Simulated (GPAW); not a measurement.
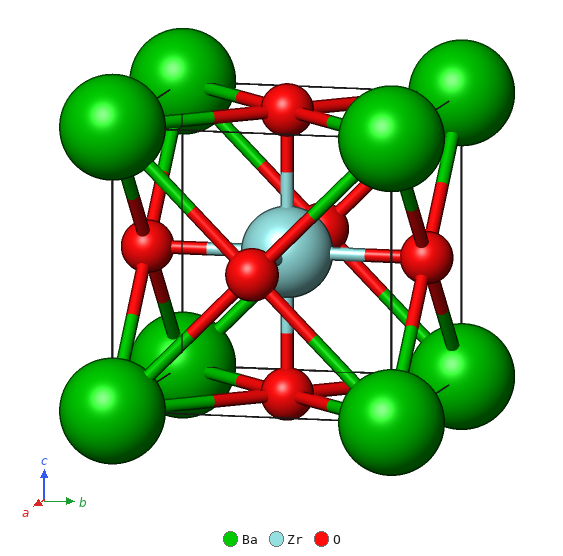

BaZrO₃, cubic perovskite, space group Pm-3m (No. 221), a = 4.191 Å, b = 4.191 Å, c = 4.191 Å, α = 90.00°, β = 90.00°, γ = 90.00°. Ball-and-stick drawing of the structure, looking slightly off an axis. The wireframe shows the conventional unit cell. The cell is a structure as deposited in the Crystallography Open Database.

One fixed geometry was run with a growing Hubbard U on Zr d. Alike in all runs: GPAW 26.7.0; functional PBEsol; potentials PAW data sets generated in the run's folder for this functional; cutoff 800 eV; k mesh 6 × 6 × 6 on the run's cell of 5 atoms; occupations fermi-dirac, width 0.05 eV; no spin polarisation; no spin-orbit coupling.

| U (eV) | gap (eV) | pressure (GPa) |
| --- | --- | --- |
| 0 | 3.11 | -1.5 |
| 1 | 3.31 | -0.7 |
| 2 | ? | ? |
| 3 | 3.70 | 1.2 |
| 4 | 3.90 | 2.2 |

**What would you expect at U = 2 eV?**

At U = 2 eV the run gave a gap of 3.50 eV and a pressure of 0.2 GPa. A straight line between the neighbouring rows gives 3.51 eV, which is close.

Total energies at different U can't be compared. Gaps are the least found on the k-mesh, which can miss the band edges.

Wall time of the runs with 5 atoms in the input: PBEsol band structure, 4.7 min; PBEsol+U band structure (4 runs), 4.7 to 5.2 min each. They ran on one thread of AMD EPYC 7R43 (Zen 3). This isn't a like-for-like benchmark. The hosts were shared with other jobs.
